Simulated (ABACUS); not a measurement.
**Electronic-structure run of GaP (part 2 of 2)**

GaP (F-43m, 2 atoms in the cell); Kohn-Sham DFT of a periodic cell, TM, SG15 ONCV 1.2 PBE, no spin polarisation (ABACUS 3.10.1); cutoff 1278.93 eV, 5×5×5 k-mesh, fermi-dirac of 0.05 eV. The structure derives from an entry of the Crystallography Open Database.

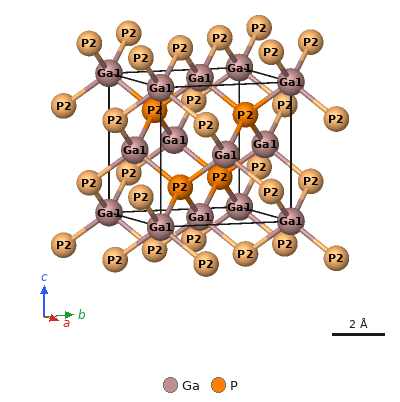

Figure 1. The structure (ball-and-stick view of the cell 4 times as large as that of the calculation, set on its symmetry axes, seen slightly off an axis; neighbours outside the cell are drawn fainter; atoms are numbered from 1 in the order of the input).

The program's output, continued:
```
----------------------------------------------------------

 PW ALGORITHM --------------- ION=   1  ELEC=   6--------------------------------

 Density error is 4.94880529259e-07
                          Error Threshold = 1.48129679301e-07
----------------------------------------------------------
     Energy           Rydberg                 eV
----------------------------------------------------------
 E_KohnSham     -144.1897389654      -1961.8020430617
 E_Harris       -144.1911485870      -1961.8212219478
 E_Fermi        0.6152729659         8.3712181612
----------------------------------------------------------

 PW ALGORITHM --------------- ION=   1  ELEC=   7--------------------------------

 Density error is 2.4333550818e-08
                          Error Threshold = 2.74933627366e-09
----------------------------------------------------------
     Energy           Rydberg                 eV
----------------------------------------------------------
 E_KohnSham     -144.1897391358      -1961.8020453804
 E_Harris       -144.1891566533      -1961.7941202992
 E_Fermi        0.6152367389         8.3707252680
----------------------------------------------------------

 PW ALGORITHM --------------- ION=   1  ELEC=   8--------------------------------

 Density error is 8.0942346715e-10
                          Error Threshold = 1.35186393433e-10
----------------------------------------------------------
     Energy           Rydberg                 eV
----------------------------------------------------------
 E_KohnSham     -144.1897391411      -1961.8020454521
 E_KS(sigma->0) -144.1897391403      -1961.8020454423
 E_Harris       -144.1897888596      -1961.8027219071
 E_band         -3.4268121384        -46.6241710574
 E_one_elec     -77.3504595358       -1052.4069926051
 E_Hartree      50.7071432400        689.9060773663
 E_xc           -21.0687990170       -286.6557166482
 E_Ewald        -96.4776238268       -1312.6454135455
 E_entropy(-TS) -0.0000000014        -0.0000000197
 E_descf        0.0000000000         0.0000000000
 E_exx          0.0000000000         0.0000000000
 E_Fermi        0.6152603586         8.3710466305
----------------------------------------------------------

 charge density convergence is achieved
 final etot is -1961.8020455 eV
 EFERMI = 8.3710466305 eV
The vacuum level is 9.9008127987 eV

 STATE ENERGY(eV) AND OCCUPATIONS    NSPIN == 1
 1/10 kpoint (Cartesian) = 0.0000 0.0000 0.0000 (1063 pws)
       1       -6.70769      0.0160000
       2       -6.70769      0.0160000
       3       -6.70769      0.0160000
       4       -6.61014      0.0160000
       5       -6.61014      0.0160000
       6       -4.91004      0.0160000
       7        7.61048      0.0160000
       8        7.61048      0.0160000
       9        7.61048      0.0160000
      10        9.61755    2.38298e-13
      11        11.5766    2.29719e-30
      12        11.5766    2.29719e-30
      13        11.5766    2.29719e-30
      14        16.0293    4.85034e-69
      15        17.4221    3.86567e-81
      16        17.4221    3.86567e-81
      17        19.8500        0.00000
      18        19.8500        0.00000
      19        19.8500        0.00000

 2/10 kpoint (Cartesian) = 0.036694 0.036694 0.036694 (1037 pws)
       1       -6.74457       0.128000
       2       -6.69627       0.128000
       3       -6.69627       0.128000
       4       -6.60927       0.128000
       5       -6.60927       0.128000
       6       -4.39720       0.128000
       7        4.64416       0.128000
       8        7.12190       0.128000
       9        7.12190       0.128000
      10        10.0504    3.31236e-16
      11        12.2690    1.77985e-35
      12        12.2690    1.77985e-35
      13        13.1592    3.29440e-43
      14        16.4764    5.07098e-72
      15        16.4764    5.07098e-72
      16        17.3472    1.38401e-79
      17        19.3889        0.00000
      18        22.6860        0.00000
      19        22.6860        0.00000

 3/10 kpoint (Cartesian) = 0.073388 0.073388 0.073388 (1037 pws)
       1       -6.79422       0.128000
       2       -6.68337       0.128000
       3       -6.68337       0.128000
       4       -6.60301       0.128000
       5       -6.60301       0.128000
       6       -3.17239       0.128000
       7        1.57215       0.128000
       8        6.56876       0.128000
       9        6.56876       0.128000
      10        9.46475    4.05007e-11
      11        12.4218    8.37562e-37
      12        12.4218    8.37562e-37
      13        15.4467    4.45344e-63
      14        17.4703    1.18151e-80
      15        18.1522    1.41076e-86
      16        18.1522    1.41076e-86
      17        22.2167        0.00000
      18        22.7204        0.00000
      19        22.7204        0.00000

 4/10 kpoint (Cartesian) = 0.0000 0.0000 0.073388 (1038 pws)
       1       -6.76410      0.0960000
       2       -6.68422      0.0960000
       3       -6.68422      0.0960000
       4       -6.62102      0.0960000
       5       -6.60213      0.0960000
       6       -4.22769      0.0960000
       7        4.83387      0.0960000
       8        6.32446      0.0960000
       9        6.32446      0.0960000
      10        10.1562    2.99838e-17
      11        11.5845    1.17728e-29
      12        13.6260    2.17978e-47
      13        13.6260    2.17978e-47
      14        15.0304    1.38036e-59
      15        18.0454    8.95259e-86
      16        18.8556        0.00000
      17        21.2655        0.00000
      18        21.2655        0.00000
      19        21.3097        0.00000

 5/10 kpoint (Cartesian) = 0.036694 0.036694 0.11008 (1028 pws)
       1       -6.80006       0.384000
       2       -6.67272       0.384000
       3       -6.66766       0.384000
       4       -6.62315       0.384000
       5       -6.59689       0.384000
       6       -3.19557       0.384000
       7        2.39807       0.384000
       8        5.22580       0.384000
       9        5.79250       0.384000
      10        10.2699    1.23277e-17
      11        12.1362    7.59392e-34
      12        13.5351    5.36952e-46
      13        14.2604    2.69173e-52
      14        17.7651    9.73206e-83
      15        19.1851        0.00000
      16        19.4554        0.00000
      17        21.8455        0.00000
      18        22.6054        0.00000
      19        24.1372        0.00000

 6/10 kpoint (Cartesian) = 0.22016 -0.073388 -0.073388 (1032 pws)
       1       -6.80684       0.384000
       2       -6.67475       0.384000
       3       -6.66715       0.384000
       4       -6.61102       0.384000
       5       -6.60345       0.384000
       6       -2.53138       0.384000
       7        1.27054       0.384000
       8        4.43772       0.384000
       9        6.03846       0.384000
      10        10.4743    2.07067e-19
      11        12.6585    2.20720e-38
      12        13.6700    3.61277e-47
      13        15.4359    1.65886e-62
      14        17.3398    4.81646e-79
      15        17.6668    6.95053e-82
      16        19.7934        0.00000
      17        22.0444        0.00000
      18        23.5272        0.00000
      19        24.3142        0.00000

[... levels at 4 further k points ...]

------------------------------------------------------------------------------------------
 TOTAL-FORCE (eV/Angstrom)
------------------------------------------------------------------------------------------
                       Ga1         0.0000000000         0.0000000000         0.0000000000
                        P1         0.0000000000         0.0000000000         0.0000000000
------------------------------------------------------------------------------------------

----------------------------------------------------------------
 TOTAL-STRESS (KBAR)
----------------------------------------------------------------
       -11.9018529575         0.0000000000        -0.0000000000
        -0.0000000000       -11.9018529575         0.0000000000
        -0.0000000000         0.0000000000       -11.9018529575
----------------------------------------------------------------
 TOTAL-PRESSURE: -11.901853 KBAR

 --------------------------------------------
 !FINAL_ETOT_IS -1961.8020454521472402 eV
 --------------------------------------------
```

The run was set up as follows.

Input:
```python
"""ABACUS run from a structure file: ASE reads it, the script writes STRU, KPT and INPUT."""
import re
import subprocess
import spglib
from ase import Atoms
from ase.io import read
from ase.units import Bohr

atoms = read("GaP.cif")
cell, frac, numbers = spglib.standardize_cell((atoms.cell[:], atoms.get_scaled_positions(), atoms.numbers), to_primitive=True, symprec=1e-4)
atoms = Atoms(numbers=numbers, cell=cell, scaled_positions=frac, pbc=True)  # the primitive cell
atoms = atoms[(-atoms.numbers).argsort(kind="stable")]  # ABACUS lists atoms element by element
pseudo = {'Ga': 'Ga_ONCV_PBE-1.2.upf', 'P': 'P_ONCV_PBE-1.2.upf'}
orbital = {}
magmoms = None
kmesh = [5, 5, 5]
params = {
    'suffix': 'GaP',
    'calculation': 'scf',
    'basis_type': 'pw',
    'pseudo_dir': './',
    'symmetry': 1,
    'dft_functional': 'MGGA_X_TM+MGGA_C_TM',
    'ecutwfc': 94,
    'pseudo_rcut': 7,
    'nspin': 1,
    'nbands': 19,
    'ks_solver': 'dav',
    'smearing_method': 'fd',
    'smearing_sigma': 0.00367493,
    'scf_thr': 1e-08,
    'scf_nmax': 100,
    'mixing_type': 'broyden',
    'mixing_beta': 0.7,
    'cal_force': 1,
    'cal_stress': 1,
    'mixing_tau': 1,
    'out_chg': 1,
    'out_pot': 2,
    'out_elf': 1,
}

symbols = atoms.get_chemical_symbols()
elements = list(dict.fromkeys(symbols))
lines = ["ATOMIC_SPECIES"] + [f"{e} {atoms.get_masses()[symbols.index(e)]:.4f} {pseudo[e]}" for e in elements]
if orbital:
    lines += ["", "NUMERICAL_ORBITAL"] + [orbital[e] for e in elements]
lines += ["", "LATTICE_CONSTANT", f"{1 / Bohr:.10f}", "", "LATTICE_VECTORS"]
lines += [" ".join(f"{x:.10f}" for x in v) for v in atoms.cell]
lines += ["", "ATOMIC_POSITIONS", "Direct"]
for e in elements:
    lines += ["", e, "0.0", str(symbols.count(e))]
    for i, p in enumerate(atoms.get_scaled_positions(wrap=False)):
        if symbols[i] == e:
            mag = "" if magmoms is None else " mag " + " ".join(str(x) for x in (magmoms[i] if isinstance(magmoms[i], list) else [magmoms[i]]))
            lines.append(" ".join(f"{x:.10f}" for x in p) + " 1 1 1" + mag)
open("STRU", "w").write("\n".join(lines) + "\n")
open("KPT", "w").write("K_POINTS\n0\nGamma\n%d %d %d 0 0 0\n" % tuple(kmesh))
open("INPUT", "w").write("INPUT_PARAMETERS\n" + "".join(f"{k:<20s}{v}\n" for k, v in params.items()))

done = subprocess.run(['mpirun', '-np', '4', 'abacus'])
if done.returncode:
    raise SystemExit(done.returncode)
log = open("OUT.GaP/running_scf.log").read()
print("final energy (eV):", re.findall(r"FINAL_ETOT_IS (\S+)", log))
```

File GaP.cif:
```
data_GaP
_cell_length_a 5.45050000
_cell_length_b 5.45050000
_cell_length_c 5.45050000
_cell_angle_alpha 90.00000000
_cell_angle_beta 90.00000000
_cell_angle_gamma 90.00000000
_space_group_name_H-M_alt 'F-43m'
_space_group_name_Hall 'F -4 2 3'
_space_group_IT_number 216
loop_
_space_group_symop_operation_xyz
'x,y,z'
'y,-x,-z'
'-x,-y,z'
'-y,x,-z'
'x,-y,-z'
'y,x,z'
'-x,y,-z'
'-y,-x,z'
'z,x,y'
'-z,y,-x'
'z,-x,-y'
'-z,-y,x'
'-z,x,-y'
'z,y,x'
'-z,-x,y'
'z,-y,-x'
'y,z,x'
'-x,-z,y'
'-y,z,-x'
'x,-z,-y'
'-y,-z,x'
'x,z,y'
'y,-z,-x'
'-x,z,-y'
'x,y+1/2,z+1/2'
'y,-x+1/2,-z+1/2'
'-x,-y+1/2,z+1/2'
'-y,x+1/2,-z+1/2'
'x,-y+1/2,-z+1/2'
'y,x+1/2,z+1/2'
'-x,y+1/2,-z+1/2'
'-y,-x+1/2,z+1/2'
'z,x+1/2,y+1/2'
'-z,y+1/2,-x+1/2'
'z,-x+1/2,-y+1/2'
'-z,-y+1/2,x+1/2'
'-z,x+1/2,-y+1/2'
'z,y+1/2,x+1/2'
'-z,-x+1/2,y+1/2'
'z,-y+1/2,-x+1/2'
'y,z+1/2,x+1/2'
'-x,-z+1/2,y+1/2'
'-y,z+1/2,-x+1/2'
'x,-z+1/2,-y+1/2'
'-y,-z+1/2,x+1/2'
'x,z+1/2,y+1/2'
'y,-z+1/2,-x+1/2'
'-x,z+1/2,-y+1/2'
'x+1/2,y,z+1/2'
'y+1/2,-x,-z+1/2'
'-x+1/2,-y,z+1/2'
'-y+1/2,x,-z+1/2'
'x+1/2,-y,-z+1/2'
'y+1/2,x,z+1/2'
'-x+1/2,y,-z+1/2'
'-y+1/2,-x,z+1/2'
'z+1/2,x,y+1/2'
'-z+1/2,y,-x+1/2'
'z+1/2,-x,-y+1/2'
'-z+1/2,-y,x+1/2'
'-z+1/2,x,-y+1/2'
'z+1/2,y,x+1/2'
'-z+1/2,-x,y+1/2'
'z+1/2,-y,-x+1/2'
'y+1/2,z,x+1/2'
'-x+1/2,-z,y+1/2'
'-y+1/2,z,-x+1/2'
'x+1/2,-z,-y+1/2'
'-y+1/2,-z,x+1/2'
'x+1/2,z,y+1/2'
'y+1/2,-z,-x+1/2'
'-x+1/2,z,-y+1/2'
'x+1/2,y+1/2,z'
'y+1/2,-x+1/2,-z'
'-x+1/2,-y+1/2,z'
'-y+1/2,x+1/2,-z'
'x+1/2,-y+1/2,-z'
'y+1/2,x+1/2,z'
'-x+1/2,y+1/2,-z'
'-y+1/2,-x+1/2,z'
'z+1/2,x+1/2,y'
'-z+1/2,y+1/2,-x'
'z+1/2,-x+1/2,-y'
'-z+1/2,-y+1/2,x'
'-z+1/2,x+1/2,-y'
'z+1/2,y+1/2,x'
'-z+1/2,-x+1/2,y'
'z+1/2,-y+1/2,-x'
'y+1/2,z+1/2,x'
'-x+1/2,-z+1/2,y'
'-y+1/2,z+1/2,-x'
'x+1/2,-z+1/2,-y'
'-y+1/2,-z+1/2,x'
'x+1/2,z+1/2,y'
'y+1/2,-z+1/2,-x'
'-x+1/2,z+1/2,-y'
loop_
_atom_site_label
_atom_site_type_symbol
_atom_site_symmetry_multiplicity
_atom_site_Wyckoff_symbol
_atom_site_fract_x
_atom_site_fract_y
_atom_site_fract_z
_atom_site_occupancy
Ga1 Ga 4 a 0.0000000000 0.0000000000 0.0000000000 1
P1 P 4 c 0.2500000000 0.2500000000 0.2500000000 1
```

File INPUT:
```
INPUT_PARAMETERS
suffix              GaP
calculation         scf
basis_type          pw
pseudo_dir          ./
symmetry            1
dft_functional      MGGA_X_TM+MGGA_C_TM
ecutwfc             94
pseudo_rcut         7
nspin               1
nbands              19
ks_solver           dav
smearing_method     fd
smearing_sigma      0.00367493
scf_thr             1e-08
scf_nmax            100
mixing_type         broyden
mixing_beta         0.7
cal_force           1
cal_stress          1
mixing_tau          1
out_chg             1
out_pot             2
out_elf             1
```

File STRU:
```
ATOMIC_SPECIES
Ga 69.7230 Ga_ONCV_PBE-1.2.upf
P 30.9738 P_ONCV_PBE-1.2.upf

LATTICE_CONSTANT
1.8897261258

LATTICE_VECTORS
0.0000000000 2.7252500000 2.7252500000
2.7252500000 0.0000000000 2.7252500000
2.7252500000 2.7252500000 0.0000000000

ATOMIC_POSITIONS
Direct

Ga
0.0
1
0.0000000000 0.0000000000 -0.0000000000 1 1 1

P
0.0
1
0.2500000000 0.2500000000 0.2500000000 1 1 1
```

File KPT:
```
K_POINTS
0
Gamma
5 5 5 0 0 0
```

Launch command:
```bash
OMP_NUM_THREADS=1 python run_abacus.py > log
```

Key numbers:

- outcome: converged
- space group (tolerance 0.01 Å): F-43m (216)
- electrons treated: 18
- free energy: −1961.8020 eV
- Fermi energy of the self-consistent step: 8.371 eV
- gap on the k-point mesh: 1.56 eV
- pressure: −1.19 GPa
- largest force (length of the vector): under 0.001 eV/Å
- hardware: 4 threads of Intel Xeon (Granite Rapids), 12 GiB of memory available, shared host
